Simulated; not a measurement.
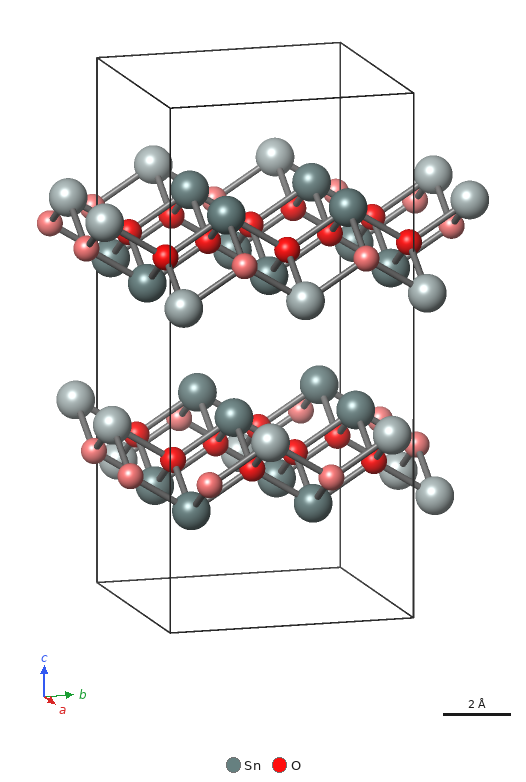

Figure 1. The input geometry (ball-and-stick view of the 2 × 2 repeat of the cell, with the vacuum cut short, seen slightly off an axis; neighbours outside the cell are drawn fainter). Near neighbours in the crystal (not all of them lie inside the picture): Sn has 4 O at 2.25 Å; O has 4 Sn at 2.25 Å.

# Single-point calculation, with input and output: SnO

The run: single-point calculation of SnO (slab, 8 atoms in the cell). Method and program: DFT PBE+D3(BJ), scalar-relativistic, plane waves, PAW, PAW set soft_1, no spin polarisation.

The structure derives from a Materials Project entry.

The input:
```yaml
crystal:
  lattice:
    - [3.8201630995, 0.0, 0.0]
    - [0.0, 3.8201630995, 0.0]
    - [0.0, 0.0, 22.2260821294]
  atoms:
    - { symbol: Sn, position: [0.75, 0.25, 0.2024648327] }
    - { symbol: O, position: [0.25, 0.25, 0.2556240231] }
    - { symbol: O, position: [0.75, 0.75, 0.2556240231] }
    - { symbol: Sn, position: [0.25, 0.75, 0.3087832136] }
    - { symbol: Sn, position: [0.375, 1.0, 0.5067488278] }
    - { symbol: O, position: [-0.125, 1.0, 0.5599080182] }
    - { symbol: O, position: [0.375, 1.5, 0.5599080182] }
    - { symbol: Sn, position: [-0.125, 1.5, 0.6130672086] }
basis:
  ecutwfc: 420
kpoints:
  mp_grid: { grid: [7, 7, 1] }
hamiltonian:
  xc: pbe
  pseudopotentials: { kind: paw, paw: { folder: soft_1 } }
  dispersion: d3bj
scf:
  occupations: { method: gaussian, width: 0.05 }
output:
  forces: true
  eigenvalues: true
  write_density: true
  write_potential: true
  elf: true
  volumetric_format: npy
efield:
  axis: 3
  dipole_correction: true
  ramp_width: 0.04
```

Run as:
```bash
dft run input.yaml --threads 2 --pin off --max-ram 6144MiB --backend cpu --events-out ev --progress --plain --runs-dir out
```

The program's output:
```
Engine: dft, aarch64-unknown-linux-gnu
Pseudopotentials: kind: paw
Pseudopotential: Sn, paw, valence charge 14, recommended cutoff 420 eV (normal), [file]
Pseudopotential: O, paw, valence charge 6, recommended cutoff 420 eV (normal), [file]
Functional definition: PBE
  parameter kappa = 0.804
  parameter beta = 0.06672455060314922
  exchange = pbe_x(kappa = kappa, mu = beta*pi^2/3)
  correlation = pbe_c(beta = beta)
Crystal: 8 atoms, lattice volume = 324.360 Å³
Basis set: ecut = 420 eV, 6355 PW (Γ), exchange–correlation on 54×54×300 points (8 copies of the dense FFT grid, shifted against one another)
Bands: 48, of which v1, the nominal top of the filled ones, is band 40 counted from 1 (39 counted from 0)
Symmetry: 1 space group operations
k-points: 25 of 49 (time reversal used)
Non-local potential: Sn, projectors of the file, l = 0: 2, l = 1: 2, l = 2: 2, l = 3: 1
Non-local potential: O, projectors of the file, l = 0: 2, l = 1: 2, l = 2: 1
PAW form: soft (Blöchl's): semilocal exchange-correlation on the pseudo side does not see the compensation charge
PAW one-centre angular grid: Sn, 590 points (default); XC on 64 Gauss nodes
PAW one-centre angular grid: O, 110 points (default); XC on 64 Gauss nodes
Initial density: superposition of atomic densities (neutral atoms: chi_scale 0, normalization atom)
Initial wavefunctions: pseudopotential atomic-orbital guess
Functional: x = pbe(κ = 0.804, μ = 0.2195149727645171), c = pbe(β = 0.06672455060314922)
SCF iter   1: F=—  HF=-26376.219663 eV  |F-HF|=—  |Δ(HF+E_count)|=         —  Δρ=9.27e-2  dr2=3.31e1  ethr=3.10e-3  p=0.000 e·Å  D=2.13e-7 V/Å  ΔV_dip=-0.00 eV  dr2_dipole=4.65e-10  V_vac-E_F(+/−)=5.71/5.71 eV  ⟨swp⟩=7.1  Hψ=4633  notcnv=0
efield: sawtooth ramp at fractional position 0.8878 (placed from the atoms, in the widest stretch of the axis that holds none; the zero of the levels goes with the place), width 0.0400; the density the first Hamiltonian is built on has a dipole p = 0.000 e·Å; the dipole correction subtracts the counter field D = 2.13e-7 V/Å, which shifts the + side's vacuum level by -0.00 eV against the − side's; the planar-averaged density in the ramp window peaks in size at 1.7e-6 e/Å³
preconditioner: auto → Resta (q_TF=auto, 2.161 Å⁻¹)  ε∞=2.0  [insulator: Δε(μ)=3.415 eV  Ē_g=18.174 eV  σ=0.050 eV  W_gap=1.00  n_scr=50 (ndim 8)  ℏωp=18.4 eV  f_vac=0.457  D(μ)=0.00/eV (n_scr^D=0)  ε∞_Penn≈2.0  vacuum switching on, ρ_ref=2.4e-2 e/Å³]
SCF iter   2: F=—  HF=-26370.117863 eV  |F-HF|=—  |Δ(HF+E_count)|=    6.10e0  Δρ=6.53e-2  dr2=1.03e1  ethr=3.10e-3  p=0.000 e·Å  D=3.03e-5 V/Å  ΔV_dip=-0.00 eV  dr2_dipole=3.03e-8  V_vac-E_F(+/−)=3.16/3.16 eV  ⟨swp⟩=4.7  Hψ=3052  notcnv=0  defer=81
SCF iter   3: F=—  HF=-26368.181150 eV  |F-HF|=—  |Δ(HF+E_count)|=    1.94e0  Δρ=1.43e-2  dr2=6.19e-1  ethr=3.10e-3  p=-0.000 e·Å  D=-8.26e-6 V/Å  ΔV_dip=0.00 eV  dr2_dipole=2.29e-11  V_vac-E_F(+/−)=4.16/4.16 eV  ⟨swp⟩=3.0  Hψ=2135  notcnv=0  defer=83
SCF iter   4: F=—  HF=-26368.128565 eV  |F-HF|=—  |Δ(HF+E_count)|=   5.26e-2  Δρ=5.71e-3  dr2=1.81e-1  ethr=7.74e-4  p=0.000 e·Å  D=2.15e-5 V/Å  ΔV_dip=-0.00 eV  dr2_dipole=9.54e-9  V_vac-E_F(+/−)=3.55/3.55 eV  ⟨swp⟩=3.2  Hψ=1886  notcnv=0  defer=81
SCF iter   5: F=—  HF=-26368.096779 eV  |F-HF|=—  |Δ(HF+E_count)|=   3.18e-2  Δρ=1.97e-3  dr2=2.03e-2  ethr=2.26e-4  p=-0.000 e·Å  D=-5.74e-6 V/Å  ΔV_dip=0.00 eV  dr2_dipole=1.92e-9  V_vac-E_F(+/−)=3.82/3.82 eV  ⟨swp⟩=2.6  Hψ=1549  notcnv=0  defer=81
SCF iter   6: F=—  HF=-26368.093320 eV  |F-HF|=—  |Δ(HF+E_count)|=   3.46e-3  Δρ=3.64e-4  dr2=2.52e-3  ethr=2.54e-5  p=0.000 e·Å  D=1.80e-5 V/Å  ΔV_dip=-0.00 eV  dr2_dipole=9.25e-9  V_vac-E_F(+/−)=3.83/3.83 eV  ⟨swp⟩=2.4  Hψ=1628  notcnv=0  defer=81
SCF iter   7: F=—  HF=-26368.093145 eV  |F-HF|=—  |Δ(HF+E_count)|=   1.75e-4  Δρ=3.61e-4  dr2=6.68e-4  ethr=3.15e-6  p=-0.000 e·Å  D=-7.41e-6 V/Å  ΔV_dip=0.00 eV  dr2_dipole=2.12e-9  V_vac-E_F(+/−)=3.89/3.89 eV  ⟨swp⟩=2.7  Hψ=2001  notcnv=0  defer=81
SCF iter   8: F=—  HF=-26368.093006 eV  |F-HF|=—  |Δ(HF+E_count)|=   1.39e-4  Δρ=7.47e-5  dr2=2.51e-5  ethr=8.35e-7  p=0.000 e·Å  D=1.48e-5 V/Å  ΔV_dip=-0.00 eV  dr2_dipole=6.07e-9  V_vac-E_F(+/−)=3.87/3.87 eV  ⟨swp⟩=2.0  Hψ=1557  notcnv=0  defer=81
SCF iter   9: F=—  HF=-26368.092778 eV  |F-HF|=—  |Δ(HF+E_count)|=   2.28e-4  Δρ=4.31e-5  dr2=6.85e-6  ethr=3.13e-8  p=-0.000 e·Å  D=-1.82e-5 V/Å  ΔV_dip=0.00 eV  dr2_dipole=1.08e-8  V_vac-E_F(+/−)=3.87/3.87 eV  ⟨swp⟩=2.3  Hψ=1740  notcnv=0  defer=81
SCF iter  10: F=—  HF=-26368.092777 eV  |F-HF|=—  |Δ(HF+E_count)|=   1.27e-6  Δρ=7.22e-6  dr2=1.81e-7  ethr=8.57e-9  p=0.000 e·Å  D=1.15e-6 V/Å  ΔV_dip=-0.00 eV  dr2_dipole=1.84e-11  V_vac-E_F(+/−)=3.87/3.87 eV  ⟨swp⟩=2.0  Hψ=1483  notcnv=0  defer=81
SCF iter  11: F=-26368.092777 eV  HF=-26368.092777 eV  |F-HF|=4.21e-9  |Δ(HF+E_count)|=   2.43e-8  Δρ=2.01e-6  dr2=1.02e-8  ethr=1.25e-10  p=0.000 e·Å  D=1.24e-6 V/Å  ΔV_dip=-0.00 eV  dr2_dipole=4.13e-11  V_vac-E_F(+/−)=3.87/3.87 eV  ⟨swp⟩=21.3  Hψ=11532  notcnv=0
SCF 1 converged in 11 iterations: F = -26368.092777 eV  dr2 = 1.02e-8
  greatest PAW one-centre occupation: 0.993 electrons in one spin orbital (limit 2), on the Sn atom at site 4 (counted from 0), in its partial waves of l = 2
```

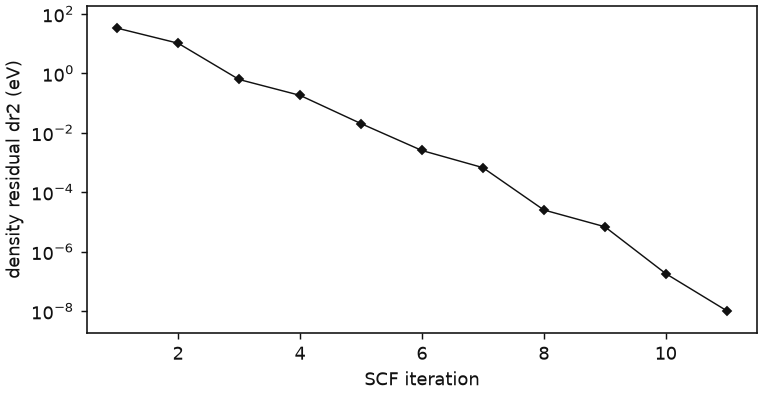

Figure 2. Convergence of the self-consistent field: density residual dr2 against the SCF iteration. The residual falls at every step.

```
WARN: The output density's exchange-correlation potential varies sharply where the density is thin. Do not read a vacuum level from v_tot or v_xc, or from such a field of the output density. On a cell that repeats whose density bears no net charge and no dipole along the vacuum's axis use v_es (v_loc + v_h of the components); under efield.dipole_correction with no amplitude use v_es + v_field, which holds any external_charges[].barrier, or the levels of the report's work_function block, which leave it out; under a non-zero efield.amplitude the vacuum is tilted and has no level; on a cell that repeats and bears such a dipole with no correction it is tilted too, and efield.dipole_correction with no amplitude gives each side of its ramp a level where efield: is served; in a cell that repeats whose density bears a net charge (total_charge, or a fill off its count) it is curved and has none; of a slab under crystal.periodic whose density bears no net charge use v_es, which has a level on each side, short of where the two are joined; of another it falls or rises all the way out and has none; of a slab beside external_charges read slab_vacuum_level instead, which it has where they leave it neutral. The grid or the basis barely resolves most such structure, and the values can differ between equally converged runs; as a rule a tighter scf.convergence.dr2_threshold does not remove it. Where the density itself ripples (under the LDA too) a higher basis.ecutwfc lessens it. The files hold the spikes' plane waves up to the density's cutoff. Files: v_tot_of_output_density and the like, and their columns of v_z.tsv (output.write_potential); v_xc_of_output_density and the like, and their columns of v_comp_z.tsv (output.write_potential_components). Measured: with its Gaussian average of σ = 0.25 Å subtracted twice, the exchange-correlation potential is over 0.1 eV at 392 of the grid points where the equally averaged density (valence and model cores) is under 1e-3 e/Å³, and 0.591 eV at the most among them, at an averaged density of 1.6e-7 e/Å³. The input density's (outcome.potential() and, of a run that writes arrays, v_tot and v_xc) is over 0.1 eV, so measured, at 300 points of its own thin density, 0.404 eV at the most. See output.write_potential in the manual, Limitations
SCF converged after 11 iterations
Free energy (F): -26368.092777 eV
Harris-Foulkes:  -26368.092777 eV  (|F-HF|=4.21e-9)
Internal energy: -26368.092777 eV  (E = F + TS)
E sigma→0 (E₀):  -26368.092777 eV
Fermi energy:    2.289284 eV
Dipole field:    D = -0.000006 V/Å  (p = -0.000010 e·Å, saw-weighted, corrected)
Work function:   Φ+ = 3.8731 eV   Φ− = 3.8729 eV
Levels:          The Fermi level and band energies are counted from a zero that moves with the ramp; work functions are not
--- Per-component energies (eV) ---
  E_band       = -990.203951
  E_kinetic    = 1341.791502
  E_local      = -38555.360663  (includes V_loc(G=0)·N_el)
  E_nonlocal   = 790.004775
  E_hartree    = 18789.960990
  E_xc         = -788.059783
  E_vxc        = -683.362243  (∫ρ·V_xc dr)
  E_paw        = -18126.177890  (= ΣΔE_a)
  E_vpaw       = -1463.205202  (= ΣTr[D̂ρ^β])
  E_aug_tail   = 0.004191  (compensation charges beyond the density's cutoff)
  E_efield     = 0.000000  (sawtooth field / dipole correction)
  E_vefield    = 0.000000  (∫n·V_field dr)
  E_ewald      = 10180.966158
  E_disp       = -1.222057  (pairwise vdW)
  E_smearing   = -0.000000  (= −TS)
  E_closure    = -0.000000  (closes the sum)
  Σ components = -26368.092777   (vs F -26368.092777, Δ=0.00e0)
--- Forces (eV/Å), atoms counted from 1 ---
  atom   1  Sn    -0.00175363    -0.00292655     0.01237876
  atom   2  O      0.00338588    -0.01459186     0.00299788
  atom   3  O     -0.00914785     0.00562934     0.00310307
  atom   4  Sn    -0.00789188    -0.01504097     0.02352100
  atom   5  Sn     0.00789167     0.01504047    -0.02355770
  atom   6  O      0.00914849    -0.00562891    -0.00309177
  atom   7  O     -0.00338617     0.01459185    -0.00298695
  atom   8  Sn     0.00175359     0.00292661    -0.01236277
  max |Σ_I F_I| component: 1.51e-6 eV/Å
--- Band table (eV; the first three rows and the last of 25) ---
  k-point 0: bands = ["-19.8143", "-19.8143", "-19.4550", "-19.4550", "-19.4118", "-19.4116", "-19.4115", "-19.4115", "-19.4018", "-19.4018", "-19.3695", "-19.3695", "-19.3657", "-19.3647", "-19.3367", "-19.3357", "-19.3301", "-19.3299", "-19.3299", "-19.3298", "-17.8797", "-17.8793", "-15.3806", "-15.3805", "-6.1662", "-6.0997", "-3.8790", "-3.8785", "-3.8784", "-3.8779", "-3.0951", "-2.8263", "-1.2994", "-1.2991", "-0.8922", "-0.8920", "-0.8919", "-0.8916", "0.4639", "0.9516", "3.5978", "3.9483", "3.9498", "4.7631", "5.9113", "6.3314", "6.3824", "6.3849"]
  k-point 1: bands = ["-19.8049", "-19.8049", "-19.4550", "-19.4550", "-19.4144", "-19.4142", "-19.4110", "-19.4109", "-19.4060", "-19.4060", "-19.3959", "-19.3957", "-19.3668", "-19.3667", "-19.3592", "-19.3582", "-19.3306", "-19.3304", "-19.3221", "-19.3212", "-17.7176", "-17.7173", "-15.4760", "-15.4759", "-6.1122", "-6.0531", "-3.8777", "-3.8705", "-3.7521", "-3.7511", "-3.3098", "-3.1327", "-1.5302", "-1.5126", "-1.0691", "-1.0685", "-0.9123", "-0.7997", "0.5113", "0.9713", "4.0626", "4.3513", "4.3627", "5.1618", "5.5204", "5.7020", "6.1675", "6.5104"]
  k-point 2: bands = ["-19.7788", "-19.7788", "-19.5470", "-19.5469", "-19.4202", "-19.4201", "-19.4152", "-19.4151", "-19.4104", "-19.4103", "-19.4077", "-19.4075", "-19.3593", "-19.3592", "-19.3423", "-19.3414", "-19.3334", "-19.3332", "-19.3183", "-19.3172", "-17.3068", "-17.3065", "-15.7630", "-15.7629", "-5.9324", "-5.8897", "-4.0162", "-3.9503", "-3.7191", "-3.7011", "-3.3878", "-3.3870", "-1.9309", "-1.9217", "-1.5434", "-1.5429", "-0.7917", "-0.5273", "0.5619", "0.9296", "4.3252", "4.6486", "4.6892", "4.9690", "5.2589", "5.7751", "6.0335", "6.4083"]
  k-point 24: bands = ["-19.7361", "-19.7361", "-19.6694", "-19.6692", "-19.4231", "-19.4230", "-19.4222", "-19.4222", "-19.4037", "-19.4035", "-19.4021", "-19.4020", "-19.3445", "-19.3443", "-19.3350", "-19.3349", "-19.3220", "-19.3211", "-19.3149", "-19.3138", "-16.7006", "-16.7003", "-16.1995", "-16.1993", "-5.8020", "-5.7781", "-5.2305", "-5.2052", "-3.5803", "-3.5530", "-2.8959", "-2.8778", "-2.1122", "-2.1095", "-1.4960", "-1.4828", "-0.2658", "0.0302", "0.3551", "0.6569", "3.6461", "4.0709", "4.1208", "4.5813", "6.2547", "6.5503", "6.5652", "6.9625"]
```

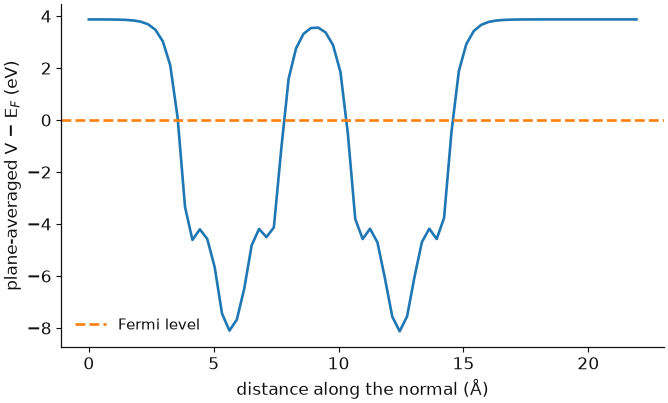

Figure 3. Plane average of the electrostatic potential energy of an electron across the cell, from the Fermi level. The vacuum level lies 3.87 eV above the Fermi level.

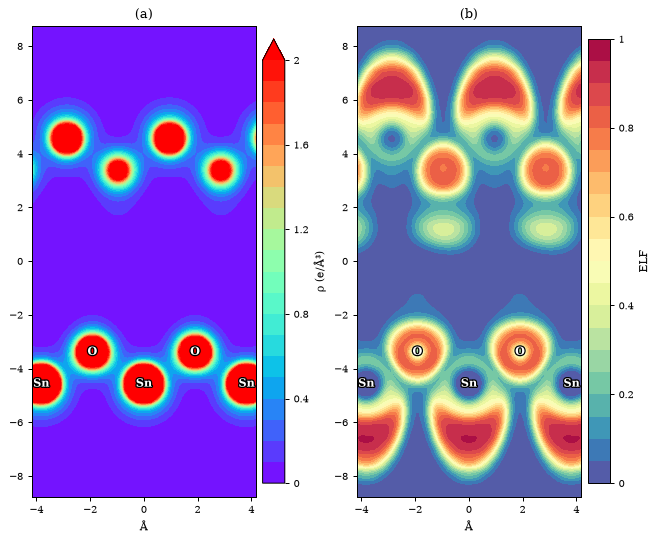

Figure 4. (a) valence charge density (pseudo); (b) ELF on the (100) plane of the calculation cell, a cut from vacuum to vacuum. Sn–O (2.25 Å): ρ is about 0.44 e/Å³ halfway; the ELF is about 0.20 at the midpoint. The density dies away to nearly zero in the vacuum. The fields are those of the smooth PAW valence density.

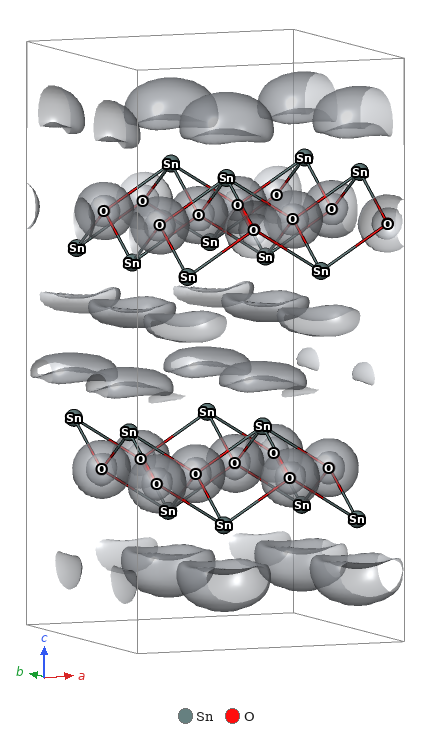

Figure 5. Isosurface of the ELF at 0.75 (grey), seen at an oblique angle. Only the valence region is drawn (cores and ρ < 0.01 e/Å³ removed). Sticks mark near contacts. Counts are for one cell; the picture repeats the cell along the surface. Profiles from the grid: Sn–O (2.25 Å): the ELF is about 0.20 at the midpoint.

Results in brief:

- outcome: converged
- electrons treated: 80
- free energy: −26368.0928 eV
- vacuum level above the Fermi level, top face: 3.87 eV
- vacuum level above the Fermi level, bottom face: 3.87 eV
- Fermi energy: 2.289 eV
- gap on the k-point mesh: 2.62 eV
- vacuum level above the Fermi level (upper face): 3.87 eV
- largest force (length of the vector): 0.029 eV/Å
- hardware: 2 threads of Arm Neoverse V1, 24 GiB of memory available, shared host
- wall time: 29 s (CPU time 58 s)
- peak memory: 0.64 GiB

Notes:

The program warns: the exchange-correlation potential is rough where the density is thin.
